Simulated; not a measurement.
# LaSe (Fm-3m): convergence with wavefunction cutoff

Aim: find how far wavefunction cutoff must go before the results for LaSe settle, at PBE+U. This setting moves, with any that are tied to it; all else stays.

Everything below comes from runs of the program. Logs are shortened: lines on timing, memory, paths and dates and some standing lists are left out, and cuts for length are marked.

### Step 1. The structure

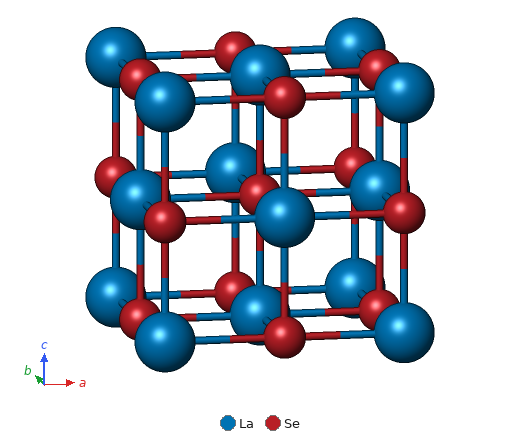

The structure, seen slightly off an axis (lanthanum blue, selenium red).

### Step 2. With wavefunction cutoff 200 eV

input.yaml

```yaml
crystal:
  lattice:
    - [0.0, 3.03, 3.03]
    - [3.03, 0.0, 3.03]
    - [3.03, 3.03, 0.0]
  atoms:
    - { symbol: La, position: [0.0, 0.0, 0.0] }
    - { symbol: Se, position: [0.5, 0.5, 0.5] }
hamiltonian:
  xc: pbe
  pseudopotentials: { kind: paw }
  hubbard: { sites: [{ species: La, l: f, u_eff: 7.0 }] }
kpoints:
  mp_grid: { grid: [6, 6, 6] }
scf:
  occupations: { method: gaussian, width: 0.05 }
output:
  forces: true
  stress: true
  eigenvalues: true
basis:
  ecutwfc: "200 eV"
```

Potentials or basis: built-in PAW.

Launch:

```bash
$ dft run input.yaml --threads 2 --pin off --max-ram 5632MiB --backend cpu --events-out ev --progress --plain --runs-dir out
```

Output:

```text
Warning: basis.ecutwfc = 200 eV is below the records' recommended 420 eV, and the density's cutoff is lower with it unless basis.ecutrho_ratio is high enough to keep the records' density cutoff: compare with a run at a higher cutoff
Warning: RAYON_NUM_THREADS=2 ignored (pool sized by the plan → 2); use --threads N
La: projections on atomic orbitals take those of the free atom [Kr 4d10] 4f0 5s2 5p6 5d1 6s2, of charge +0.00 (hamiltonian.pseudopotentials.projection_atoms); the dataset's partial waves leave at most 1.9e-5 of an orbital's norm unspanned inside its sphere
Se: projections on atomic orbitals take those of the free atom [Ar] 3d10 4s2 4p4, of charge +0.00 (hamiltonian.pseudopotentials.projection_atoms); the dataset's partial waves leave at most 2.3e-6 of an orbital's norm unspanned inside its sphere
Engine: dft, aarch64-unknown-linux-gnu
Pseudopotentials: kind: paw
Pseudopotential: La, paw, valence charge 11, recommended cutoff 420 eV (normal), La.paw
Pseudopotential: Se, paw, valence charge 16, recommended cutoff 420 eV (normal), Se.paw
Functional definition: PBE
  parameter kappa = 0.804
  parameter beta = 0.06672455060314922
  exchange = pbe_x(kappa = kappa, mu = beta*pi^2/3)
  correlation = pbe_c(beta = beta)
Crystal: 2 atoms, lattice volume = 55.636 Å³
Basis set: ecut = 200 eV, 339 PW (Γ), exchange–correlation on 40×40×40 points (8 copies of the dense FFT grid, shifted against one another)
Bands: 18, of which v1, the nominal top of the filled ones, is band 14 counted from 1 (13 counted from 0)
Symmetry: 48 space group operations
Space group: Fm-3m (ITA 225), of the structure as read, at distance tolerance 3.8e-5 Å
k-points: 16 of 216
Non-local potential: La, projectors of the file, l = 0: 3, l = 1: 2, l = 2: 2, l = 3: 3
Non-local potential: Se, projectors of the file, l = 0: 2, l = 1: 2, l = 2: 3, l = 3: 1
PAW form: soft (Blöchl's): semilocal exchange-correlation on the pseudo side does not see the compensation charge
PAW one-centre angular grid: La, 590 points (default); XC on 64 Gauss nodes
PAW one-centre angular grid: Se, 590 points (default); XC on 64 Gauss nodes
Initial density: superposition of atomic densities (chi_scale 0.1, normalization cell, long waves kept (reshape's long-wave potential 0.00 eV rms))
Initial wavefunctions: pseudopotential atomic-orbital guess
Functional: x = pbe(κ = 0.804, μ = 0.2195149727645171), c = pbe(β = 0.06672455060314922)
SCF iter   1: F=—  HF=-11720.365867 eV  |F-HF|=—  |Δ(HF+E_count)|=         —  Δρ=5.01e-2  dr2=2.37e0  ethr=3.10e-3  ⟨swp⟩=3.2  Hψ=1145  notcnv=0
preconditioner: auto → none  [insulator: Δε(μ)=0.101 eV  Ē_g=12.744 eV  σ=0.050 eV  W_gap=0.71  n_scr=14 (ndim 8)  ℏωp=19.3 eV  f_vac=0.000  D(μ)=0.83/eV (n_scr^D=0)  ε∞_Penn≈3.3]
SCF iter   2: F=—  HF=-11719.065617 eV  |F-HF|=—  |Δ(HF+E_count)|=    1.30e0  Δρ=2.47e-2  dr2=4.37e-1  ethr=3.10e-3  ⟨swp⟩=3.0  Hψ=757  notcnv=0  defer=7
SCF iter   3: F=—  HF=-11718.929321 eV  |F-HF|=—  |Δ(HF+E_count)|=   1.36e-1  Δρ=7.41e-3  dr2=1.67e-2  ethr=1.62e-3  ⟨swp⟩=2.0  Hψ=489  notcnv=0  defer=7
SCF iter   4: F=—  HF=-11718.922226 eV  |F-HF|=—  |Δ(HF+E_count)|=   7.10e-3  Δρ=1.24e-3  dr2=5.12e-4  ethr=6.19e-5  ⟨swp⟩=2.0  Hψ=540  notcnv=0  defer=7
SCF iter   5: F=—  HF=-11718.922460 eV  |F-HF|=—  |Δ(HF+E_count)|=   2.35e-4  Δρ=1.15e-4  dr2=3.53e-6  ethr=1.90e-6  ⟨swp⟩=2.0  Hψ=498  notcnv=0  defer=7
SCF iter   6: F=—  HF=-11718.922468 eV  |F-HF|=—  |Δ(HF+E_count)|=   7.82e-6  Δρ=1.61e-5  dr2=7.30e-8  ethr=3.70e-10  ⟨swp⟩=5.9  Hψ=1378  notcnv=0
SCF iter   7: F=-11718.922468 eV  HF=-11718.922468 eV  |F-HF|=2.49e-9  |Δ(HF+E_count)|=   8.20e-8  Δρ=1.44e-6  dr2=2.80e-9  ethr=2.71e-10  ⟨swp⟩=2.0  Hψ=893  notcnv=0
SCF 1 converged in 7 iterations: F = -11718.922468 eV  dr2 = 2.80e-9
SCF converged after 7 iterations
Free energy (F): -11718.922468 eV
Harris-Foulkes:  -11718.922468 eV  (|F-HF|=2.49e-9)
Internal energy: -11718.921636 eV  (E = F + TS)
E sigma→0 (E₀):  -11718.922052 eV
Entropy (-TS):   -0.000832 eV (-0.416 meV/atom)
Fermi energy:    12.480445 eV
--- Per-component energies (eV) ---
  E_band       = -409.894039
  E_kinetic    = 316.893937
  E_local      = -2812.918111  (includes V_loc(G=0)·N_el)
  E_nonlocal   = -469.068851
  E_hartree    = 1361.264379
  E_xc         = -246.663744
  E_vxc        = -249.753578  (∫ρ·V_xc dr)
  E_hubbard    = 0.201122  (on-site DFT+U / exact-exchange correction)
  E_vhub       = 0.200087  (the Hubbard potential's part of the band-sum identity)
  E_paw        = -7359.281190  (= ΣΔE_a)
  E_vpaw       = 82.232808  (= ΣTr[D̂ρ^β])
  E_aug_tail   = -0.010193  (compensation charges beyond the density's cutoff)
  E_ewald      = -2509.338985
  E_smearing   = -0.000832  (= −TS)
  E_closure    = 0.000000  (closes the sum)
  Σ components = -11718.922468   (vs F -11718.922468, Δ=0.00e0)
--- Forces (eV/Å), atoms counted from 1 ---
  atom   1  La    -0.00000000     0.00000000    -0.00000000
  atom   2  Se     0.00000000    -0.00000000    -0.00000000
  max |Σ_I F_I| component: 1.54e-29 eV/Å
--- Stress (GPa, compression-positive) ---
        2.673502       0.000000       0.000000
        0.000000       2.673502       0.000000
        0.000000      -0.000000       2.673502
  P = ⅓ Tr σ = 2.6735 GPa (26.735 kbar)
--- Band table (eV; the first three rows and the last of 16) ---
  k-point 0: bands = ["-39.2451", "-39.2451", "-39.2451", "-39.2109", "-39.2109", "-21.4767", "-4.9822", "-4.9822", "-4.9822", "-2.0073", "9.4902", "9.4902", "9.4902", "12.2216", "12.2216", "12.2216", "13.1216", "13.1216"]
  k-point 1: bands = ["-39.3375", "-39.3375", "-39.2750", "-39.2548", "-39.2548", "-21.4842", "-5.2761", "-4.9973", "-4.9973", "-1.6556", "8.4430", "8.8393", "8.8393", "12.4566", "12.6795", "12.6795", "14.2504", "14.2504"]
  k-point 2: bands = ["-39.3522", "-39.3522", "-39.2698", "-39.2698", "-39.2679", "-21.4622", "-5.7110", "-5.0177", "-5.0177", "-1.0393", "7.1079", "8.0138", "8.0138", "13.2210", "13.8273", "13.8273", "16.0564", "16.4541"]
  k-point 15: bands = ["-39.3667", "-39.3493", "-39.2928", "-39.2736", "-39.2439", "-21.4316", "-5.4188", "-5.3011", "-5.2585", "-1.5381", "8.0449", "8.4135", "8.6383", "11.8547", "14.3567", "15.0143", "15.7785", "15.8531"]
Occupation matrices written to <dir>
```

It took 1.1 s on 2 threads of Arm Neoverse V1, shared host; peak memory 0.28 GiB.

Results:

* Free energy: -11718.9225 eV
* Pressure: 2.7 GPa
* Band gap on the k mesh: none (metal or under the smearing width)

### Step 3. With wavefunction cutoff 250 eV

input.yaml: that of step 2 with these lines changed.

```diff
@@ -21,2 +21,2 @@
 basis:
-  ecutwfc: "200 eV"
+  ecutwfc: "250 eV"
```

Potentials or basis: built-in PAW.

Launch:

```bash
$ dft run input.yaml --threads 2 --pin off --max-ram 5632MiB --backend cpu --events-out ev --progress --plain --runs-dir out
```

Wall time 1.1 s (2 threads of Arm Neoverse V1, shared host); peak memory 0.29 GiB.

Results:

| Item | Value |
| --- | --- |
| Free energy | -11722.1037 eV |
| Pressure | 3.3 GPa |
| Band gap on the k mesh | none (metal or under the smearing width) |

### Step 4. With wavefunction cutoff 300 eV

input.yaml: that of step 3 with these lines changed.

```diff
@@ -21,2 +21,2 @@
 basis:
-  ecutwfc: "250 eV"
+  ecutwfc: "300 eV"
```

Launch:

```bash
$ dft run input.yaml --threads 2 --pin off --max-ram 5632MiB --backend cpu --events-out ev --progress --plain --runs-dir out
```

Wall time 1.2 s (2 threads of Arm Neoverse V1, shared host); peak memory 0.3 GiB.

Results:

```yaml
Free_energy: -11722.6441 eV
Pressure: 3.2 GPa
Band_gap_on_the_k_mesh: none (metal or under the smearing width)
```

### Step 5. With wavefunction cutoff 350 eV

input.yaml: that of step 4 with these lines changed.

```diff
@@ -21,2 +21,2 @@
 basis:
-  ecutwfc: "300 eV"
+  ecutwfc: "350 eV"
```

Launch:

```bash
$ dft run input.yaml --threads 2 --pin off --max-ram 5632MiB --backend cpu --events-out ev --progress --plain --runs-dir out
```

Wall time 1.3 s (2 threads of Arm Neoverse V1, shared host); peak memory 0.32 GiB.

What came out:

```
Free energy            : -11722.7038 eV
Pressure               : 3.1 GPa
Band gap on the k mesh : none (metal or under the smearing width)
```

### Step 6. With wavefunction cutoff 400 eV

input.yaml: that of step 5 with these lines changed.

```diff
@@ -21,2 +21,2 @@
 basis:
-  ecutwfc: "350 eV"
+  ecutwfc: "400 eV"
```

Potentials or basis: built-in PAW.

Launch:

```bash
$ dft run input.yaml --threads 2 --pin off --max-ram 5632MiB --backend cpu --events-out ev --progress --plain --runs-dir out
```

It took 1.4 s on 2 threads of Arm Neoverse V1, shared host; peak memory 0.33 GiB.

Results (log left out):

* Free energy: -11722.7070 eV
* Pressure: 3.1 GPa
* Band gap on the k mesh: none (metal or under the smearing width)

### Step 7. With wavefunction cutoff 450 eV

input.yaml: that of step 6 with these lines changed.

```diff
@@ -21,2 +21,2 @@
 basis:
-  ecutwfc: "400 eV"
+  ecutwfc: "450 eV"
```

Launch:

```bash
$ dft run input.yaml --threads 2 --pin off --max-ram 5632MiB --backend cpu --events-out ev --progress --plain --runs-dir out
```

It took 1.6 s on 2 threads of Arm Neoverse V1, shared host; peak memory 0.34 GiB.

The run converged. Its results:

| Quantity | Value |
| --- | --- |
| Free energy | -11722.7074 eV |
| Pressure | 3.1 GPa |
| Band gap on the k mesh | none (metal or under the smearing width) |

### Step 8. With wavefunction cutoff 500 eV

input.yaml: that of step 7 with these lines changed.

```diff
@@ -21,2 +21,2 @@
 basis:
-  ecutwfc: "450 eV"
+  ecutwfc: "500 eV"
```

Launch:

```bash
$ dft run input.yaml --threads 2 --pin off --max-ram 5632MiB --backend cpu --events-out ev --progress --plain --runs-dir out
```

It took 1.7 s on 2 threads of Arm Neoverse V1, shared host; peak memory 0.36 GiB.

The run converged. Its results:

```
Free energy            : -11722.7078 eV
Pressure               : 3.1 GPa
Band gap on the k mesh : none (metal or under the smearing width)
```

### Step 9. With wavefunction cutoff 600 eV

input.yaml: that of step 8 with these lines changed.

```diff
@@ -21,2 +21,2 @@
 basis:
-  ecutwfc: "500 eV"
+  ecutwfc: "600 eV"
```

Potentials or basis: built-in PAW.

Launch:

```bash
$ dft run input.yaml --threads 2 --pin off --max-ram 5632MiB --backend cpu --events-out ev --progress --plain --runs-dir out
```

Run time: 1.9 s. Hardware: 2 threads of Arm Neoverse V1, shared host; peak memory 0.39 GiB.

The run converged. Its results:

| Quantity | Value |
| --- | --- |
| Free energy | -11722.7080 eV |
| Pressure | 3.1 GPa |
| Band gap on the k mesh | none (metal or under the smearing width) |

### Step 10. With wavefunction cutoff 800 eV

input.yaml: that of step 9 with these lines changed.

```diff
@@ -21,2 +21,2 @@
 basis:
-  ecutwfc: "600 eV"
+  ecutwfc: "800 eV"
```

Launch:

```bash
$ dft run input.yaml --threads 2 --pin off --max-ram 5632MiB --backend cpu --events-out ev --progress --plain --runs-dir out
```

Run time: 2.5 s. Hardware: 2 threads of Arm Neoverse V1, shared host; peak memory 0.45 GiB.

Results (log left out):

```
Free energy            : -11722.7081 eV
Pressure               : 3.1 GPa
Band gap on the k mesh : none (metal or under the smearing width)
```

### Step 11. Summary

```tsv
wavefunction cutoff	energy less the tightest run, at zero smearing (meV/atom)	pressure (GPa)	SCF cycles	CPU time (s)	peak memory (GiB)
200 eV	1892.83	2.67	7	2	0.28
250 eV	302.23	3.26	7	2.1	0.29
300 eV	32.01	3.20	7	2.2	0.3
350 eV	2.17	3.15	7	2.5	0.32
400 eV	0.54	3.14	7	2.6	0.33
450 eV	0.34	3.14	7	2.9	0.34
500 eV	0.16	3.14	7	3.2	0.36
600 eV	0.05	3.14	7	3.6	0.39
800 eV	0.00	3.14	7	4.7	0.45
```

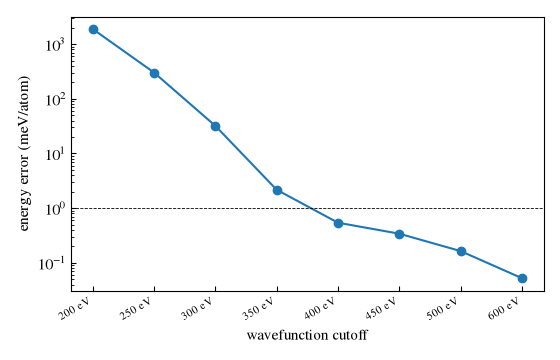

Size of the energy error against the tightest run, which is left out; errors under 0.01 meV/atom are drawn at 0.01, and the dashed line marks 1 meV/atom.

Against the tightest run, the energy stays within 1 meV/atom from 400 eV on; the pressure stays within 0.1 GPa from 300 eV on. The tightest run that finished is the yardstick and may itself not be fully converged.

Caveats: the magnetic or orbital state may not be the lowest; an odd number of electrons without spin polarisation forces a metal; a magnetic or distorted state may lie lower.
